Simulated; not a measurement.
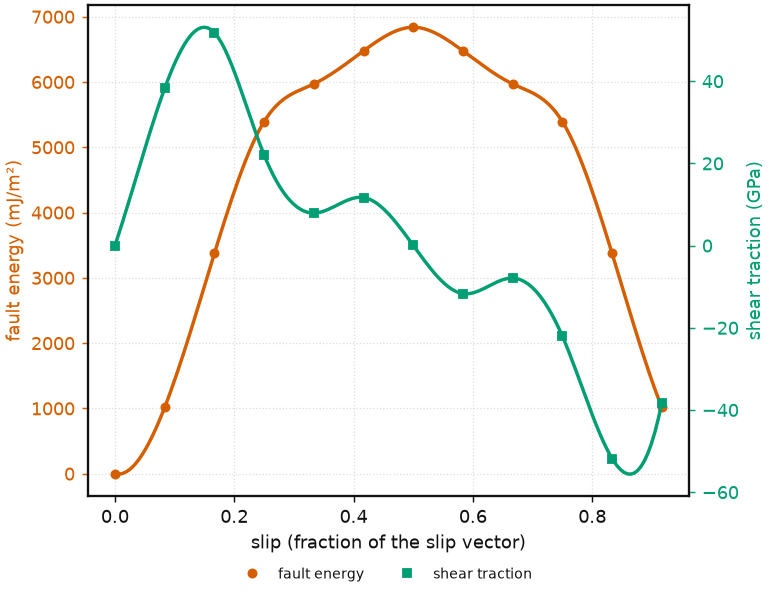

Fault energy and shear traction against slip for SiC, space group P6_3mc (No. 186).

The points at slip 0.5833, 0.6667, 0.75, 0.8333 and 0.9167 follow from computed ones by symmetry.

The highest fault energy among the points, the barrier to rigid slip along this vector, is 6840 mJ/m² at slip 0.5; no local minimum, hence no metastable fault, shows among the points. The shear traction goes from 0 GPa at slip 0.0000 to −38 GPa at 0.9167, not monotonically, with a high of 52 GPa at 0.1667 and a low of −52 GPa at 0.8333. The spacing at cut is 1.78 Å.

How it was computed, with an electronic-structure code: rigid slide of a crystal across a plane by tilting cell vector c, one fault a cell, unrelaxed, by plane-wave density functional theory with PAW datasets, free energies less that of the undisturbed cell; scalar-relativistic. Level: PBE, no spin polarisation.

```json
{"setting": "wave cutoff", "value": "420 eV"}
{"setting": "k mesh", "value": "9×5×3"}
{"setting": "occupations", "value": "Gaussian"}
{"setting": "smearing width", "value": "0.05 eV"}
{"setting": "k shift", "value": "(0, 0, 0) (mesh steps)"}
{"setting": "start", "value": "relaxed"}
{"setting": "height of the cut", "value": "0 (fraction of cell vector c)"}
{"setting": "slip vector", "value": "(1, -1) (multiples of cell vectors a and b)"}
```

The given structure:
```
CELL_PARAMETERS angstrom
1.54588 -2.67755 0.00000
0.00000 0.00000 -5.07402
9.27530 5.35510 0.00000
ATOMIC_POSITIONS crystal
Si 0.50000 0.99544 0.83333
Si 0.00000 0.99544 0.08333
Si 0.50000 0.99544 0.33333
Si 0.00000 0.99544 0.58333
Si 0.00000 0.49544 0.91667
Si 0.50000 0.49544 0.16667
Si 0.00000 0.49544 0.41667
Si 0.50000 0.49544 0.66667
C 0.50000 0.61956 0.83333
C 0.00000 0.61956 0.08333
C 0.50000 0.61956 0.33333
C 0.00000 0.61956 0.58333
C 0.00000 0.11956 0.91667
C 0.50000 0.11956 0.16667
C 0.00000 0.11956 0.41667
C 0.50000 0.11956 0.66667
```

Caveats: gap closes along the scan on a mesh chosen for the insulator; odd k mesh can miss points on the zone edge.

Run times: 7 of the runs behind this (PBE single point; inputs of 16 atoms) took 8.7 to 18 s of wall time each (median 16 s), on 2 threads of Intel Xeon 6975P-C (Granite Rapids). Launch command: `dft run input.yaml --threads 2 --pin off --max-ram 5120MiB --backend cpu --events-out ev --progress --plain --runs-dir out`. The hosts were shared, so the times are rough. The program was a development build.
